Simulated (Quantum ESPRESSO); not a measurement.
System: AlAu₂ (space group I4/mmm).

Calculation (Quantum ESPRESSO 7.5): plane-wave DFT, no spin polarisation; energies at scaled volumes of the given cell, shape and fractions fixed, counted from the fit's minimum, third-order Birch-Murnaghan fit. All runs: no spin polarisation.

- occupations: Fermi–Dirac
- smearing width: 0.05 eV

Settings that differ: PBEsol: density cutoff 4900 eV, wave cutoff 612 eV, k mesh 11×11×11, potentials GBRV-1.5-PBEsol; r2SCAN: density cutoff 4080 eV, wave cutoff 1020 eV, k mesh 4×4×4, potentials SG15-PBE-1.2; LDA: density cutoff 4900 eV, wave cutoff 612 eV, k mesh 11×11×11, potentials GBRV-1.5-LDA.

What does the calculation give for the energy against volume, with one curve for each functional? The cases: PBEsol; r2SCAN; LDA.

The fitted equilibrium volumes, smallest first, are LDA 15.735, PBEsol 16.114, r2SCAN 16.305 Å³/atom. The fitted bulk moduli, smallest first, are PBEsol 156.4, r2SCAN 157.2, LDA 169.5 GPa.

PBEsol:
```csv
volume (Å³/atom),energy (meV/atom)
15.40,16.81
15.73,4.65
16.06,0.09
16.39,2.19
16.72,10.12
17.04,23.16
17.37,40.65
```

r2SCAN:
```csv
volume (Å³/atom),energy (meV/atom)
15.40,27.47
15.73,10.63
16.06,1.86
16.39,0.21
16.72,4.82
17.04,14.96
17.37,29.96
```

LDA:
```csv
volume (Å³/atom),energy (meV/atom)
15.40,3.85
15.73,0.00
16.06,3.39
16.39,13.10
16.72,28.33
17.04,48.35
17.37,72.58
```

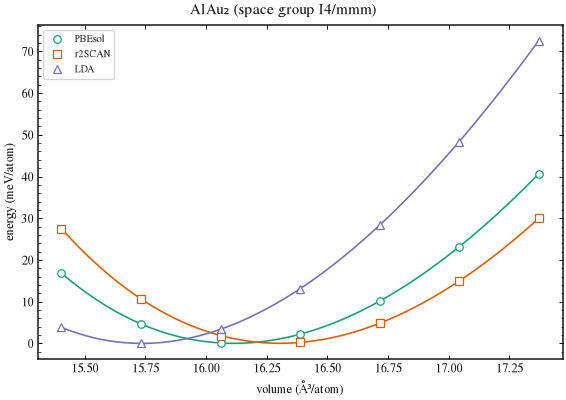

Note: coarse k mesh (r2SCAN); potentials made for another functional (r2SCAN); spin-orbit coupling left out, heavy elements; the atomic fractions, and in a volume scan the shape, are frozen while scaling, which makes layered, chain and framework solids too stiff.

Wall-clock times with 3 atoms in the input: LDA single point (7 runs), 50 to 92 s each; PBEsol single point (7 runs), 45 to 92 s each; r2SCAN single point (7 runs), 3.2 to 3.5 min each; PBEsol equation of state, 7.8 min; LDA equation of state, 8.1 min; r2SCAN equation of state, 24 min. They ran on 2 MPI ranks of Arm Neoverse V2. Launch command: `OMP_NUM_THREADS=1 mpirun -n 2 pw.x -nk 2 -in pw.in > pw.out`. This isn't a like-for-like benchmark. The hosts were shared with other jobs.
